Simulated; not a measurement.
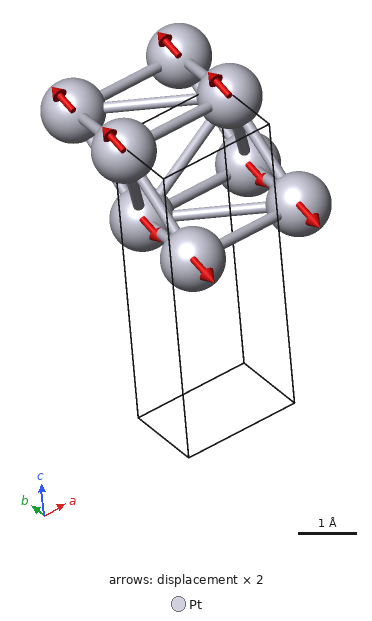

This is a relaxation of solid Pt (set up in P-1). The starting structure is drawn; red arrows show the displacements, magnified 2 times.

A ball-and-stick model of the cell of the calculation, reduced to other axes, repeated 2 × 2 × 1 with one cell outlined, seen slightly off an axis. Lengths and directions refer to the drawn axes.

Case: a zone-boundary wave of random shape, sigma 0.4 Å; relaxed back.

Level of theory: DFT PBE, scalar-relativistic, plane waves, PAW. (plane-wave cutoff 420 eV; k-point mesh 12 × 12 × 14; occupations gaussian; smearing width 0.15 eV; no spin polarisation; cell and atoms relaxed; force threshold 0.01 eV/Å; at most 80 steps)

**What happened in the run?**

The largest moves relative to the cell, 0.33 Å, are those of Pt atoms. The drawn cell changes at constant volume: a 2.807 → 2.804 Å (−0.1 %), b 2.807 → 2.805 Å (−0.1 %), c 4.862 → 4.873 Å (+0.2 %). Some distances before and after: Pt–Pt 3.416 → 2.811 Å, Pt–Pt 2.228 → 2.810 Å, Pt–Pt 3.061 → 2.811 Å, Pt–Pt 2.939 → 2.811 Å. Within 0.06 Å the space group is P-1 at the start and Fm-3m at the end; at a tighter tolerance it can be lower. Over 4 accepted moves (5 points after the start) the energy falls by 1.628 eV per cell of the calculation. The largest force component goes from 6.1 to 0.0014 eV/Å. The pressure goes from 31.74 to 0.03 GPa. The SCF was repeated once at an unchanged geometry on a basis and grid sized afresh for the cell, which shifted the energy by less than 0.05 meV per cell of the calculation at most.

Timing: the PBE cell relaxation behind this (2 atoms in its input) took 70 s (wall time) on 2 threads of virtual AMD Turin (Zen 5), with a peak memory of 0.85 GiB. The command was `dft run input.yaml --threads 2 --pin off --max-ram 5120MiB --backend cpu --events-out ev --progress --plain --runs-dir out`. The host was shared, so the time is rough. The program was a development build.
